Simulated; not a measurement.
System: MnV.

```xyz
6
Lattice="2.8437 -2.8437 0.0000 0.0000 2.8437 -2.8437 3.0160 3.0160 3.0160" Properties=species:S:1:pos:R:3 pbc="T T T"
Mn    0.0000    0.0000    0.0000
Mn    2.9011    0.0574    0.0574
Mn    2.9586    2.9586    0.1149
V     1.4506    1.4506   -1.3931
V     1.5080    1.5080    1.5080
V     4.4091    1.5654    1.5654
```

Space group R-3m; computed pressure about −21 GPa in this cell; the program warned that a starting moment wasn't kept; spin-polarised, but the moments vanished.

Theory: DFT, LDA, PAW with the program's default frozen-core files, scalar-relativistic.

Predict the valence pseudo-density and electron localisation function between the atoms.

Answer. Mn–V (2.48 Å): ρ is about 0.37 e/Å³ halfway; the ELF is about 0.25 at the midpoint (no shared electron pair shows on this line).
Mn–V (2.61 Å): the density is about 0.3 e/Å³ at the midpoint; the ELF is about 0.30 at the midpoint: no localised pair shows between them.

Metal or insulator at this level of theory?

Answer. It has no gap at the Fermi level at this level of theory.

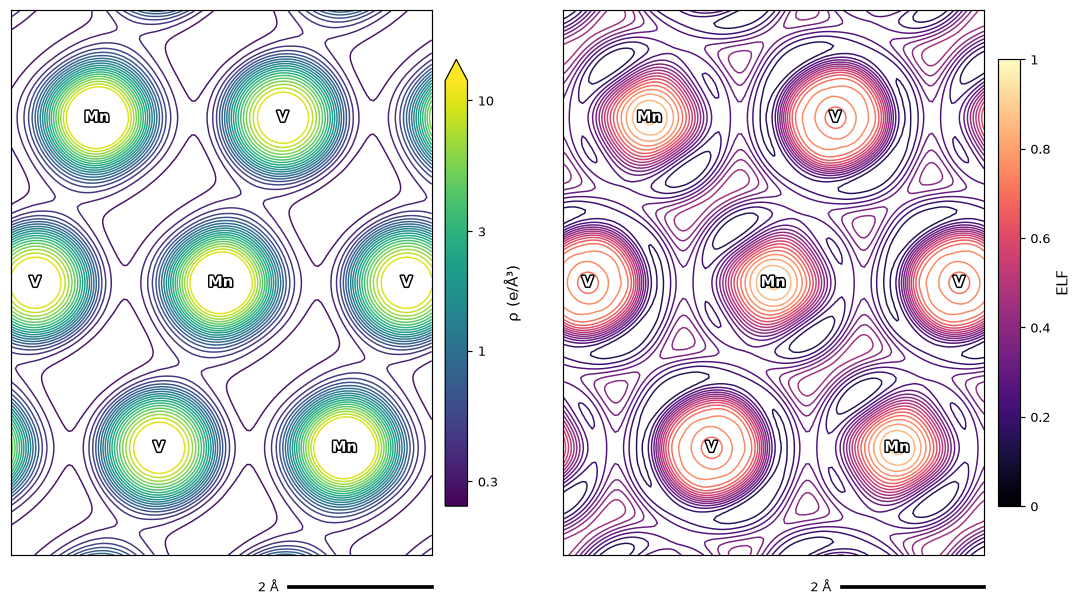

Computed valence pseudo-density and electron localisation function on the (110) plane of the conventional cell, in this order. 

In a PAW calculation such maps are meaningful between the atoms, not at the nuclei.

Run time: the run behind this (2 atoms in its input) took 6.7 s on 3 threads of Arm Neoverse V1, with a peak memory of 0.36 GiB. The command was `dft run input.yaml --threads 3 --pin off --max-ram 6144MiB --backend cpu --events-out ev --progress --plain --runs-dir out`. The host was shared, and the program was a development build.
